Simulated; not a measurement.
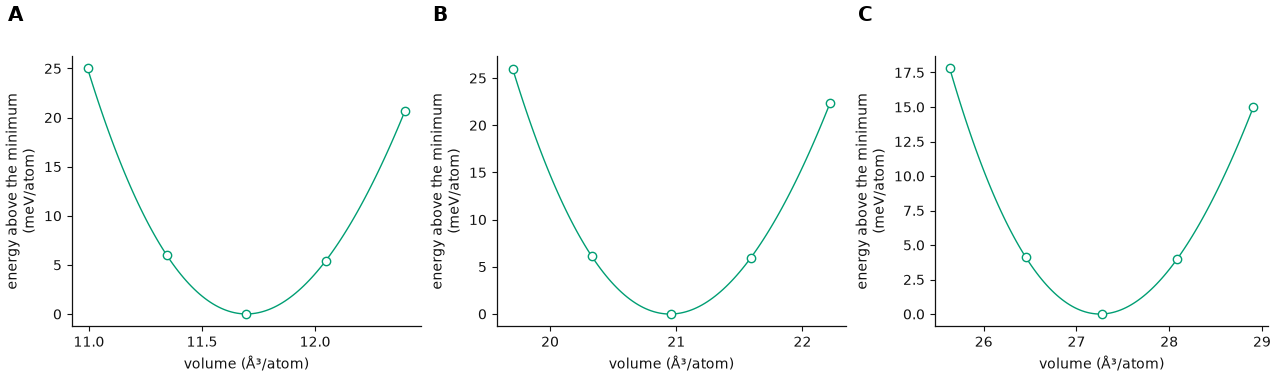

Each panel shows the energy above the minimum against volume for one of these solids: CuRhO₂, R-3m (No. 166); SnSe, Fm-3m (No. 225); Zr₃Al, Pm-3m (No. 221).

How it was computed, with an electronic-structure code: third-order Birch-Murnaghan fit to density functional energies at scaled volumes of the given relaxed cell, shape and atoms relaxed at each volume (as far as symmetry leaves them free); energies count from the fitted minimum; plane waves with PAW datasets, Γ-centred k mesh. Level: r2SCAN, no spin polarisation.

Match the panels to the solids.

Answer. A is CuRhO₂ (energy above the minimum from 0.0 meV/atom to 25.0 meV/atom, V0 11.7 Å³/atom, B0 173 GPa); B is Zr₃Al (energy above the minimum from 0.0 meV/atom to 26.0 meV/atom, V0 20.95 Å³/atom, B0 102 GPa); C is SnSe (energy above the minimum from 0.0 meV/atom to 17.8 meV/atom, V0 27.25 Å³/atom, B0 53.1 GPa).

For SnSe, limits of the calculation: a crossing between the sampled k points may be missed.

Time and hardware: 15 of the runs behind this (inputs of 2 to 4 atoms) took 7 s to 2.7 min of wall time each (median 13 s), on one thread of AMD EPYC 7R43 (Zen 3) or Arm Neoverse V1. The hosts were shared with other jobs. The program was a development build.
